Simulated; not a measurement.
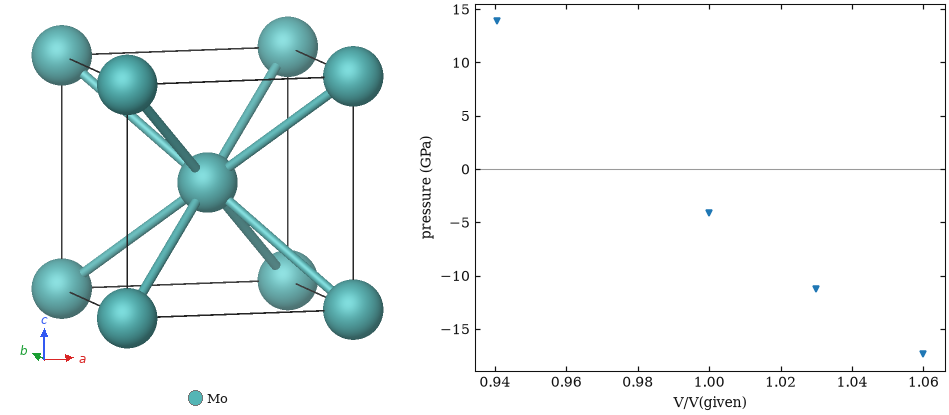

The picture above shows the pressure against V/V(given) for Mo, space group Im-3m (No. 229). The conventional cell is drawn beside the plot.

Cell as given: a = 2.743 Å, b = 2.743 Å, c = 2.743 Å, α = 109.47°, β = 109.47°, γ = 109.47°; 1 atom.

Computed with an electronic-structure code: periodic Kohn-Sham DFT of a crystal at fixed atoms, scaled to the stated factor times the given cell; pressure positive in compression. Level: r2SCAN.

```tsv
setting	value
method	frozen-core PAW
relativity	scalar
k mesh	15×15×15
occupations	Fermi–Dirac
smearing width	0.05 eV
wave cutoff	500 eV
PAW set	soft_2
```

V(given) is 15.89 Å³/atom.

The point at V/V(given) 0.970 is left out of the plot. What does the calculation give there?

```json
{"V/V(given)": "0.970", "pressure (GPa)": "4.3"}
```

Caveats: PAW files made with PBE.

Run times: 5 timed runs behind this needed 2.6 to 9.4 s of wall time each (median 2.7 s), on one thread (processor not recorded). The program was a development build.
